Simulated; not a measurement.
## Run report: Bi$_{2}$Ir$_{2}$O$_{7}$, band-structure calculation (part 2 of 3)

The same run, continued: Bi$_{2}$Ir$_{2}$O$_{7}$ (Fd-3m, 22 atoms in the cell); DFT PBE, spin-orbit coupling, plane waves, PAW; cutoff 420 eV, 6×6×6 k-mesh, Gaussian smearing of 0.1 eV. The structure derives from a Materials Project entry.

Geometry of the input (Å; fractional positions):
```
0.0000  5.2143  5.2143
5.2143  0.0000  5.2143
5.2143  5.2143  0.0000
Bi 0.1250  0.6250  0.6250
Bi 0.6250  0.1250  0.6250
Bi 0.6250  0.6250  0.1250
Bi 0.6250  0.6250  0.6250
Ir 0.6250  0.1250  0.1250
Ir 0.1250  0.6250  0.1250
Ir 0.1250  0.1250  0.6250
Ir 0.1250  0.1250  0.1250
O  0.2051  0.2051  0.7949
O  0.7949  0.7949  0.2051
O  0.2051  0.7949  0.2051
O  0.7949  0.2051  0.7949
O  0.7949  0.2051  0.2051
O  0.2051  0.7949  0.7949
O  0.0449  0.0449  0.4551
O  0.4551  0.4551  0.0449
O  0.0449  0.4551  0.0449
O  0.4551  0.0449  0.4551
O  0.4551  0.0449  0.0449
O  0.0449  0.4551  0.4551
O  0.7500  0.7500  0.7500
O  0.5000  0.5000  0.5000
```

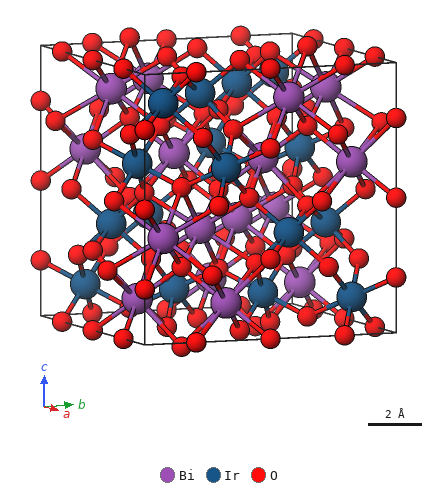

Figure 1. The input geometry (ball-and-stick view of the cell 4 times as large as that of the calculation, set on its symmetry axes, seen slightly off an axis; bonded neighbours outside the cell are drawn too).

Output, continued
```
  k-point 0: bands = ["-79.9908", "-79.9908", "-79.9904", "-79.9904", "-79.9904", "-79.9904", "-79.9904", "-79.9904", "-46.8917", "-46.8917", "-46.8917", "-46.8917", "-46.8906", "-46.8906", "-46.8876", "-46.8876", "-33.4944", "-33.4944", "-33.4944", "-33.4944", "-33.4804", "-33.4804", "-33.4804", "-33.4804", "-33.2617", "-33.2617", "-33.2587", "-33.2587", "-33.2378", "-33.2378", "-33.2378", "-33.2378", "-12.0317", "-12.0317", "-11.9118", "-11.9118", "-11.9118", "-11.9118", "-11.8808", "-11.8808",
      "-11.8808", "-11.8808", "-11.8746", "-11.8746", "-11.8645", "-11.8645", "-11.8645", "-11.8645", "-9.4026", "-9.4026", "-8.9951", "-8.9951", "-8.9727", "-8.9727", "-8.9727", "-8.9727", "-8.9554", "-8.9554", "-8.9351", "-8.9351", "-8.9351", "-8.9351", "-8.8940", "-8.8940", "-8.8940", "-8.8940", "-8.8703", "-8.8703", "-8.8703", "-8.8703", "-8.8556", "-8.8556", "-7.4058", "-7.4058", "-6.4757", "-6.4757", "-6.2607", "-6.2607", "-6.2607", "-6.2607",
      "-6.2467", "-6.2467", "-5.8851", "-5.8851", "-5.8851", "-5.8851", "-5.8015", "-5.8015", "-5.8015", "-5.8015", "-5.6754", "-5.6754", "-5.6754", "-5.6754", "-5.6649", "-5.6649", "-5.5103", "-5.5103", "-5.2879", "-5.2879", "1.7252", "1.7252", "1.7252", "1.7252", "1.7288", "1.7288", "3.2460", "3.2460", "4.7583", "4.7583", "4.7583", "4.7583", "4.9001", "4.9001", "5.3047", "5.3047", "5.3047", "5.3047", "5.4477", "5.4477",
      "6.0499", "6.0499", "6.0499", "6.0499", "6.4092", "6.4092", "7.0239", "7.0239", "7.0291", "7.0291", "7.0291", "7.0291", "7.1333", "7.1333", "7.3802", "7.3802", "7.3802", "7.3802", "7.5118", "7.5118", "7.6860", "7.6860", "7.7044", "7.7044", "7.7044", "7.7044", "7.8035", "7.8035", "8.2140", "8.2140", "8.2140", "8.2140", "8.3980", "8.3980", "8.3980", "8.3980", "8.7040", "8.7040", "8.7610", "8.7610",
      "8.7610", "8.7610", "8.8068", "8.8068", "8.8150", "8.8150", "8.8150", "8.8150", "8.8759", "8.8759", "8.9427", "8.9427", "8.9427", "8.9427", "9.2577", "9.2577", "9.2811", "9.2811", "9.2811", "9.2811", "9.8129", "9.8129", "10.0407", "10.0407", "10.0407", "10.0407", "10.4316", "10.4316", "10.4316", "10.4316", "10.4513", "10.4513", "10.7871", "10.7871", "10.7871", "10.7871", "10.8779", "10.8779", "11.4796", "11.4796",
      "11.4796", "11.4796", "12.0285", "12.0285", "12.1946", "12.1946", "12.1946", "12.1946", "12.6782", "12.6782", "13.4359", "13.4359", "13.4359", "13.4359", "13.8693", "13.8693", "14.1359", "14.1359", "14.3716", "14.3716", "14.9651", "14.9651", "14.9651", "14.9651", "15.3229", "15.3229", "15.3229", "15.3229", "15.6063", "15.6063", "15.6063", "15.6063", "15.8872", "15.8872", "16.5004", "16.5004", "16.5004", "16.5004", "16.8079", "16.8079",
      "17.4691", "17.4691", "17.4691", "17.4691", "17.6793", "17.6793", "17.9256", "17.9256", "17.9256", "17.9256", "18.4547", "18.4547", "18.9834", "18.9834", "19.1706", "19.1706"]
  k-point 1: bands = ["-79.9908", "-79.9908", "-79.9904", "-79.9904", "-79.9904", "-79.9904", "-79.9904", "-79.9904", "-46.8917", "-46.8917", "-46.8915", "-46.8915", "-46.8906", "-46.8906", "-46.8878", "-46.8878", "-33.4944", "-33.4944", "-33.4935", "-33.4935", "-33.4813", "-33.4813", "-33.4804", "-33.4804", "-33.2611", "-33.2611", "-33.2579", "-33.2579", "-33.2393", "-33.2393", "-33.2378", "-33.2378", "-12.0244", "-12.0244", "-11.9142", "-11.9142", "-11.9117", "-11.9117", "-11.8805", "-11.8805",
      "-11.8795", "-11.8795", "-11.8777", "-11.8777", "-11.8654", "-11.8654", "-11.8643", "-11.8643", "-9.3862", "-9.3862", "-9.0053", "-9.0053", "-8.9745", "-8.9745", "-8.9705", "-8.9705", "-8.9526", "-8.9526", "-8.9340", "-8.9340", "-8.9317", "-8.9317", "-8.9089", "-8.9089", "-8.8942", "-8.8942", "-8.8744", "-8.8744", "-8.8721", "-8.8721", "-8.8591", "-8.8591", "-7.3465", "-7.3465", "-6.5130", "-6.5130", "-6.2621", "-6.2621", "-6.2613", "-6.2613",
      "-6.2392", "-6.2392", "-5.8900", "-5.8900", "-5.8897", "-5.8897", "-5.8263", "-5.8263", "-5.8219", "-5.8219", "-5.7579", "-5.7579", "-5.6542", "-5.6542", "-5.6347", "-5.6347", "-5.4448", "-5.4448", "-5.3172", "-5.3172", "1.7635", "1.7635", "1.7659", "1.7659", "1.8008", "1.8008", "3.1813", "3.1813", "4.7971", "4.7971", "4.8595", "4.8595", "5.0369", "5.0369", "5.2872", "5.2872", "5.3130", "5.3130", "5.4417", "5.4417",
      "6.0454", "6.0454", "6.0550", "6.0550", "6.3637", "6.3637", "6.7640", "6.7640", "6.7799", "6.7799", "7.0645", "7.0645", "7.1223", "7.1223", "7.2307", "7.2307", "7.2519", "7.2519", "7.3675", "7.3675", "7.6985", "7.6985", "7.7652", "7.7652", "7.8297", "7.8297", "7.9335", "7.9335", "8.1235", "8.1235", "8.1713", "8.1713", "8.2377", "8.2377", "8.2522", "8.2522", "8.3883", "8.3883", "8.5266", "8.5266",
      "8.6528", "8.6528", "8.8446", "8.8446", "8.8503", "8.8503", "8.9538", "8.9538", "9.2027", "9.2027", "9.2486", "9.2486", "9.3125", "9.3125", "9.3252", "9.3252", "9.4920", "9.4920", "9.5308", "9.5308", "9.6909", "9.6909", "9.7627", "9.7627", "9.8400", "9.8400", "10.2784", "10.2784", "10.4953", "10.4953", "10.5264", "10.5264", "10.9076", "10.9076", "11.0811", "11.0811", "11.1184", "11.1184", "11.5366", "11.5366",
      "11.5712", "11.5712", "12.0029", "12.0029", "12.0894", "12.0894", "12.1701", "12.1701", "12.6959", "12.6959", "13.2899", "13.2899", "13.3135", "13.3135", "13.7506", "13.7506", "14.2622", "14.2622", "14.4402", "14.4402", "14.8582", "14.8582", "15.0515", "15.0515", "15.2153", "15.2153", "15.2311", "15.2311", "15.6221", "15.6221", "15.7677", "15.7677", "15.7680", "15.7680", "16.5501", "16.5501", "16.6048", "16.6048", "16.8517", "16.8517",
      "17.2789", "17.2789", "17.3839", "17.3839", "17.5707", "17.5707", "17.9282", "17.9282", "17.9671", "17.9671", "18.7333", "18.7333", "18.8263", "18.8263", "19.1464", "19.1464"]
  k-point 2: bands = ["-79.9908", "-79.9908", "-79.9905", "-79.9905", "-79.9904", "-79.9904", "-79.9904", "-79.9904", "-46.8917", "-46.8917", "-46.8911", "-46.8911", "-46.8905", "-46.8905", "-46.8882", "-46.8882", "-33.4943", "-33.4943", "-33.4908", "-33.4908", "-33.4838", "-33.4838", "-33.4804", "-33.4804", "-33.2605", "-33.2605", "-33.2545", "-33.2545", "-33.2435", "-33.2435", "-33.2380", "-33.2380", "-12.0073", "-12.0073", "-11.9222", "-11.9222", "-11.9114", "-11.9114", "-11.8835", "-11.8835",
      "-11.8800", "-11.8800", "-11.8762", "-11.8762", "-11.8680", "-11.8680", "-11.8639", "-11.8639", "-9.3445", "-9.3445", "-9.0537", "-9.0537", "-8.9734", "-8.9734", "-8.9660", "-8.9660", "-8.9466", "-8.9466", "-8.9309", "-8.9309", "-8.9225", "-8.9225", "-8.9219", "-8.9219", "-8.8963", "-8.8963", "-8.8838", "-8.8838", "-8.8810", "-8.8810", "-8.8633", "-8.8633", "-7.1780", "-7.1780", "-6.6604", "-6.6604", "-6.2834", "-6.2834", "-6.2650", "-6.2650",
      "-6.2311", "-6.2311", "-5.8950", "-5.8950", "-5.8931", "-5.8931", "-5.8564", "-5.8564", "-5.8470", "-5.8470", "-5.7779", "-5.7779", "-5.6216", "-5.6216", "-5.5860", "-5.5860", "-5.4916", "-5.4916", "-5.3154", "-5.3154", "1.8433", "1.8433", "1.8461", "1.8461", "1.9666", "1.9666", "3.0466", "3.0466", "4.8385", "4.8385", "4.9156", "4.9156", "5.2659", "5.2659", "5.3984", "5.3984", "5.4729", "5.4729", "5.5583", "5.5583",
      "5.9239", "5.9239", "6.0194", "6.0194", "6.2086", "6.2086", "6.6177", "6.6177", "6.7159", "6.7159", "6.8366", "6.8366", "6.8623", "6.8623", "7.0049", "7.0049", "7.1307", "7.1307", "7.4791", "7.4791", "7.5701", "7.5701", "7.6329", "7.6329", "7.6486", "7.6486", "7.7949", "7.7949", "7.8084", "7.8084", "7.9649", "7.9649", "8.0310", "8.0310", "8.1607", "8.1607", "8.2166", "8.2166", "8.5995", "8.5995",
      "8.6220", "8.6220", "9.0110", "9.0110", "9.0637", "9.0637", "9.0692", "9.0692", "9.2907", "9.2907", "9.4443", "9.4443", "9.4712", "9.4712", "9.6441", "9.6441", "9.7733", "9.7733", "9.8006", "9.8006", "9.8175", "9.8175", "9.9325", "9.9325", "9.9450", "9.9450", "9.9737", "9.9737", "10.6787", "10.6787", "10.7230", "10.7230", "11.0359", "11.0359", "11.3438", "11.3438", "11.3617", "11.3617", "11.4461", "11.4461",
      "11.6681", "11.6681", "11.9078", "11.9078", "12.0664", "12.0664", "12.1618", "12.1618", "12.6561", "12.6561", "12.9092", "12.9092", "13.1059", "13.1059", "13.4753", "13.4753", "14.2793", "14.2793", "14.7303", "14.7303", "14.7699", "14.7699", "15.0792", "15.0792", "15.1706", "15.1706", "15.2513", "15.2513", "15.6033", "15.6033", "15.7937", "15.7937", "15.9466", "15.9466", "16.5041", "16.5041", "16.6526", "16.6526", "16.9635", "16.9635",
      "17.0568", "17.0568", "17.2094", "17.2094", "17.4525", "17.4525", "17.8424", "17.8424", "18.0000", "18.0000", "18.3346", "18.3346", "19.1056", "19.1056", "19.1806", "19.1806"]
```

The PBE single point with spin-orbit coupling behind this (22 atoms in its input) took 11 min (wall time) on 8 threads of Arm Neoverse N1, with a peak memory of 10 GiB. Launch command: `dft run input.yaml --threads 8 --pin off --max-ram 22528MiB --backend cpu --events-out ev --progress --plain --runs-dir out`. The host was shared, and the program was a development build.
